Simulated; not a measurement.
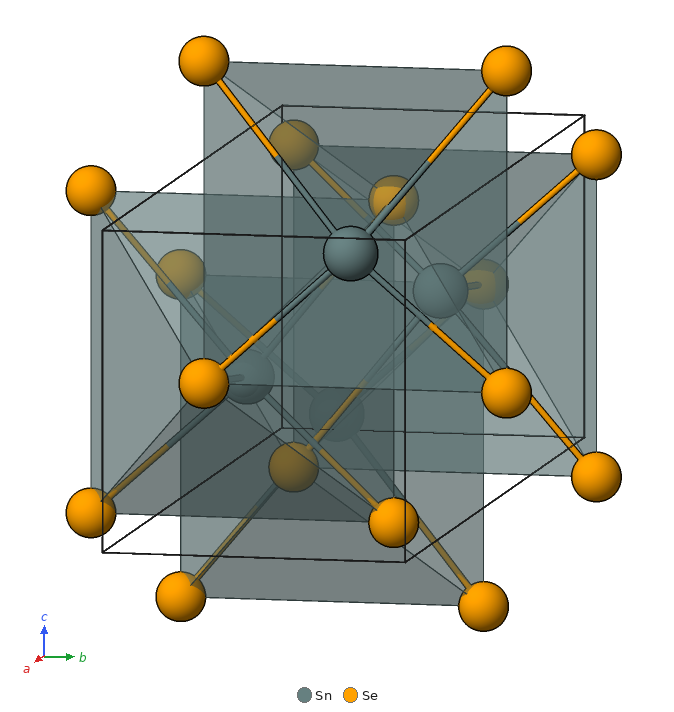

The image is a polyhedral drawing of a crystal, viewed slightly off an axis. Lines trace the edges of the conventional unit cell. Some atoms of the next cells are drawn as well.

SnSe, space group Pnma (No. 62), a = 11.482 Å, b = 4.168 Å, c = 4.386 Å, α = 90.00°, β = 90.00°, γ = 90.00°. Starting structure: a structure as deposited in the Crystallography Open Database. Earlier steps of the study may have refined or changed the cell and positions. The program was used for an electronic-structure calculation on it.

This one geometry was computed with an electronic-structure code (DFT, plane waves, PAW) at three levels of theory: PBEsol, PBE+D3(BJ) and r2SCAN.

Which level gives the highest pressure at this volume, and what does that say about its equilibrium volume?

Answer. Highest: r2SCAN (1.2 GPa), which points to the largest equilibrium volume. Lowest, with the smallest volume: PBEsol (-0.8 GPa). Levels within 0.5 GPa of each other can't be told apart.

How does the band gap change with the level of theory?

Answer. PBEsol: a gap of 0.37 eV, indirect; PBE+D3(BJ): a gap of 0.44 eV, indirect; r2SCAN: a gap of 0.72 eV, indirect.

Collect the results in a table.

Answer.
| level | cutoff (eV) | k-mesh of the run's cell | gap (eV) | pressure (GPa) |
| --- | --- | --- | --- | --- |
| PBEsol | 420 | 4×8×8 | 0.37 | -0.8 |
| PBE+D3(BJ) | 420 | 4×8×8 | 0.44 | 0.0 |
| r2SCAN | 500 | 4×8×8 | 0.72 | 1.2 |

Gaps are taken on the k-mesh, the band path or extra points of each run.

Wall-clock times with 8 atoms in the input: PBE+D3(BJ) single point, 2.9 min; PBEsol single point, 2.9 min; r2SCAN single point, 4.3 min. They ran on 2 threads of Intel Xeon Platinum 8175M (Skylake/Cascade Lake). Launch command: `dft run input.yaml --threads 2 --pin off --max-ram 5120MiB --backend cpu --events-out ev --progress --plain --runs-dir out`. Each time covers all that its run computed. The hosts were shared, and the program was a development build.
